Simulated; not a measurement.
A point defect in HfO2. A set of calculations on one system.

Supercell: a = 8.74 Å, b = 8.74 Å, c = 8.74 Å, α = 108.93°, β = 107.56°, γ = 111.95°.

All numbers below come from DFT PBE, scalar-relativistic, plane waves, PAW.

Core electrons are frozen (PAW), so the maps are meaningful between the atoms, not at the nuclei.

### 1. The defect

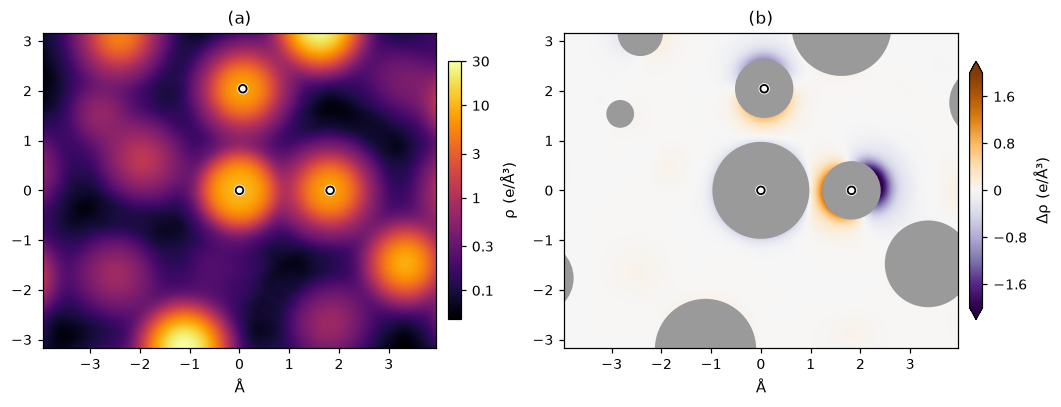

A point defect in HfO2, in a 48-site supercell (relaxed): (a) valence pseudo-density and (b) its difference from the perfect crystal, on a plane through the defect site (centre) and two of its neighbours; periodic copies of the defect may show near the edges. Circles mark nuclei; grey discs cover the cores in (b).

Host space group P2_12_12; k mesh 2×2×2, Gaussian smearing of 0.05 eV; spin-polarised. The host cell comes from a database of computed structures, not from a measurement. Periodic copies of the defect are only 8.7 Å apart, so its states may overlap. The defect started at one place with small seeded moments; other sites and spin states weren't tried.

Q: Which defect is it: a hafnium vacancy, Ti on a hafnium site or an oxygen vacancy?

A: Ti on a hafnium site: the site holds an atom whose density differs from that of its host twins. Counted by group, the number of valence electrons is unchanged (the map also holds the semicore shells that the PAW files keep).

### 2. States near the Fermi level

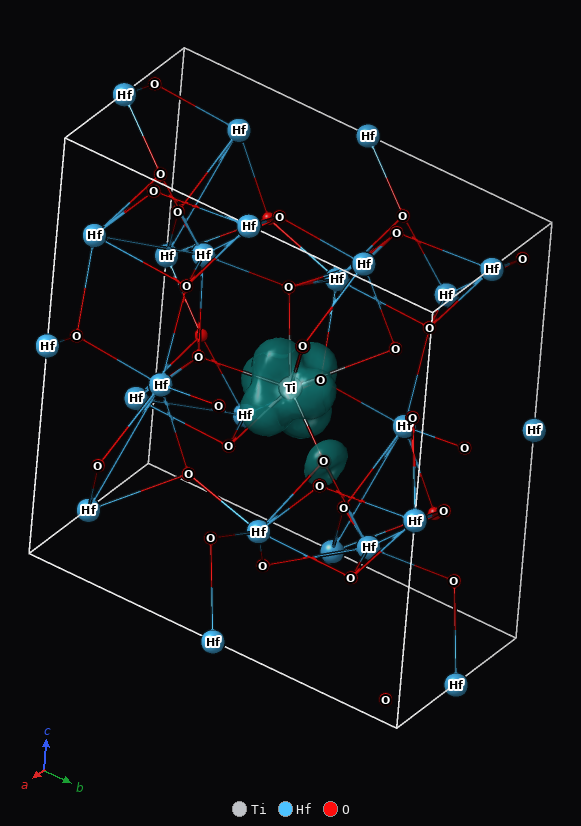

Ti on a hafnium site in HfO2 (48-site supercell, relaxed). Density of the Kohn–Sham states between +1.46 and +1.65 eV from the Fermi level (set midway between the highest filled and lowest empty level), scaled to one electron: teal surface at 0.03 1/Å³, in the supercell (defect at the centre) seen slightly off an axis.

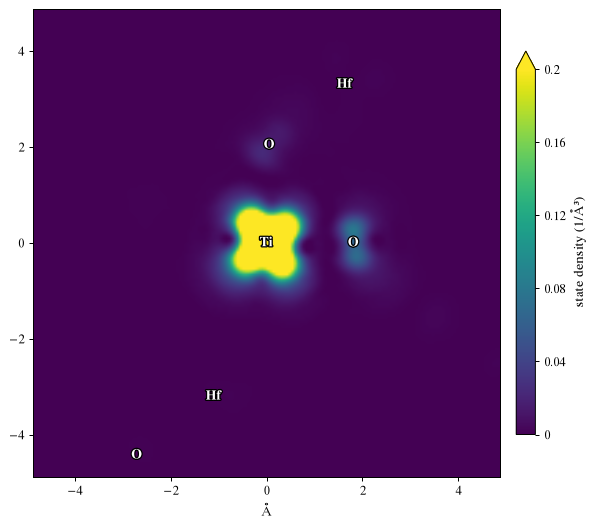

Also shown: a map on a plane through the defect site (centre) and two of its neighbours; periodic copies of the defect may show near the edges.

Q: Describe this state.

A: The summed density of these states is localised: about 90 % of it stands above the even share that like atoms far from the site hold, and about 90 % lies on the eight atoms within 2.4 Å of the site, out of 48. The largest shares are on the Ti atom at the site (70 %) and one O atom 1.8 Å from the site (10 %).
- Shares are sums over atomic cells sized by the Bader volumes.
- Projected on a minimal set of atomic orbitals, a measure other than the cells, its character is Ti 3d (80 %) and O 2p (15 %).
- The window holds 4 spin-orbitals, empty.
- The perfect supercell's gap on this k mesh is 3.9 eV (semilocal functionals narrow gaps, and a coarse mesh can miss the band edges).

### 3. Changing the charge

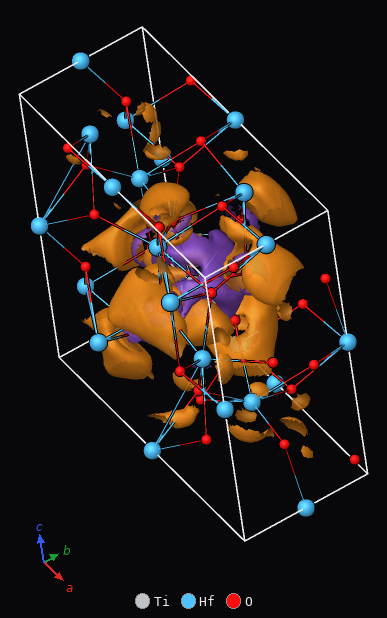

Ti on a hafnium site in HfO2 (48-site supercell, charge −1 at the neutral defect's positions). Change of density from the neutral defect, for each electron added, positive where density is gained: orange surfaces at +0.005 and purple ones at −0.005 1/Å³, in the supercell (defect at the centre) seen slightly off an axis (the regions close to the nuclei are left out). Cores are masked to 1.0 Å (Ti), 1.0 Å (Hf) and 0.6 Å (O).

Host space group P2_12_12; k mesh 2×2×2, Gaussian smearing of 0.05 eV; spin-polarised; the charge is compensated by a uniform background, with no correction for the cell's size. The host cell comes from a database of computed structures, not from a measurement. Periodic copies of the defect are only 8.7 Å apart, so its states may overlap. The defect started at one place with small seeded moments; other sites and spin states weren't tried.

Q: Where does the charge come from or go?

A: The map is the change of the whole density, so it holds the host's screening as well as the carrier: about 25 % of it stands above the even share that like atoms far from the site hold, and about 35 % lies on the eight atoms within 2.4 Å of the site, out of 48. The largest shares are on the Ti atom at the site (15 %) and one O atom 1.8 Å from the site (under 10 %).
- Shares are sums over atomic cells sized by the Bader volumes.
- The moment goes from 0.0 to 0.8 μB; a value that isn't whole means levels partly filled under the smearing.

Run times: 3.9 min (neutral defect), 21 s (perfect supercell), 6.3 min (state densities) and 4.6 min (charged defect), on 4 threads of Intel(R) Xeon(R) Platinum 8259CL CPU @ 2.50GHz (Skylake/Cascade Lake), on a shared host.
